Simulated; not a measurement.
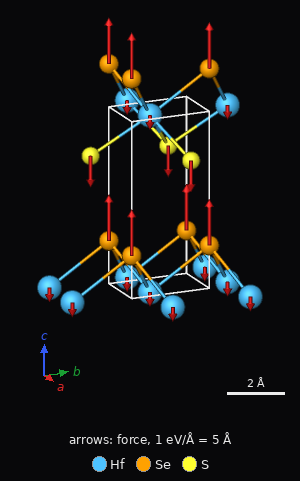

Starting geometry of a crystal of HfSeS (built on the database structure type) with the computed forces as red arrows. A ball-and-stick model of the cell of the calculation, seen slightly off an axis.

The calculation used DFT, PBE-D3(BJ), plane waves, PAW. (plane-wave cutoff 420 eV; k-point mesh 12 × 12 × 4; occupations fermi dirac; smearing width 0.02 eV; no spin polarisation; cell and atoms relaxed; force threshold 0.005 eV/Å)

**Is this structure relaxed? If not, where do the atoms go?**

It isn't relaxed: the largest force vector, on the Se atom, is 0.33 eV/Å. The atoms end up moving mostly along the starting forces (cosine between the two patterns 0.96). The energy falls by 13.6 meV per atom in 4 accepted moves (6 points after the start). Largest force component: 0.33 eV/Å at the start, 0.0046 eV/Å at the end. The pressure goes from −0.48 to 0.01 GPa. The line search rejected the trial step at point 1 of the run, counted from 0. At 1 point the geometry stayed and the basis and grid were re-selected for the new cell (energy shift of 0.2 meV per atom at most each time). The atom that moves furthest relative to the cell is the Se atom (0.12 Å along +c). Largest moves by element: Se 0.12 Å, S 0.11 Å, Hf 0.01 Å. Cell: a = b 3.702 → 3.661 Å (−1.1 %), c 6.283 → 5.935 Å (−5.5 %). Volume −7.6 %. The space group stays P3m1 (No. 156).

Timing: the PBE-D3(BJ) relaxation behind this (3 atoms in its input) took 1.8 min of wall time on 2 threads of Arm Neoverse N1, with a peak memory of 0.43 GiB. Command: `dft run input.yaml --threads 2 --pin off --max-ram 2211MiB --backend cpu --events-out ev --progress --plain --runs-dir out`. The host was shared, so the time is rough. The program was a development build.
